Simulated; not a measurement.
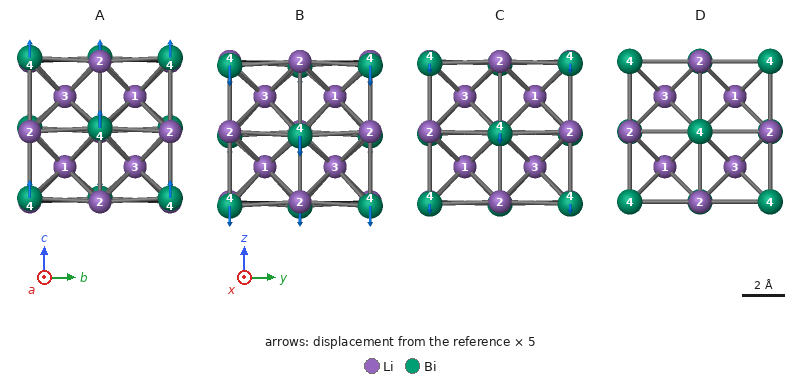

A scan of crystalline Li3Bi (Fm-3m): the whole Bi sublattice is shifted rigidly, along Cartesian [0 0 1], all else fixed. Style: ball-and-stick. Shown: the conventional cell (4 times the calculation's cell), along the a axis. Blue arrows: displacements from the reference. Lengths and directions refer to the drawn axes.

All numbers below come from DFT LDA, scalar-relativistic, plane waves, PAW. Set-up: plane-wave cutoff 420 eV; k-point mesh 10 × 10 × 10; occupations gaussian; smearing width 0.05 eV; no spin polarisation. Energies (free energies at the smearing named) are counted from the cell as listed in its source, which wasn't relaxed.

> Order these geometries by energy, lowest first.

Lowest first: D (the displacement 0.00 Å, 0.0 meV/cell), C (the displacement −0.10 Å, 13.0 meV/cell), A (the displacement 0.175 Å, 39.9 meV/cell), B (the displacement −0.20 Å, 52.1 meV/cell). Over the whole scan: of the computed points the lowest is at the displacement 0.00 Å, 0.0 meV/cell. A fit over the points gives a curvature at zero of about 2.6 eV/Å² per cell. The well is symmetric. At the highest point the shortest interatomic distance is 2.79 Å, against 2.90 Å in the reference. The distortion takes the space group from Fm-3m to I4mm.

Timing: 8 of the runs behind this (LDA single point; inputs of 4 atoms) needed 5.1 to 15 s of wall time each (median 15 s), on one thread (processor not recorded). Launch command: `dft run input.yaml --threads 1 --pin off --max-ram 1228MiB --backend cpu --events-out ev --progress --plain --runs-dir out`. The program was a development build.
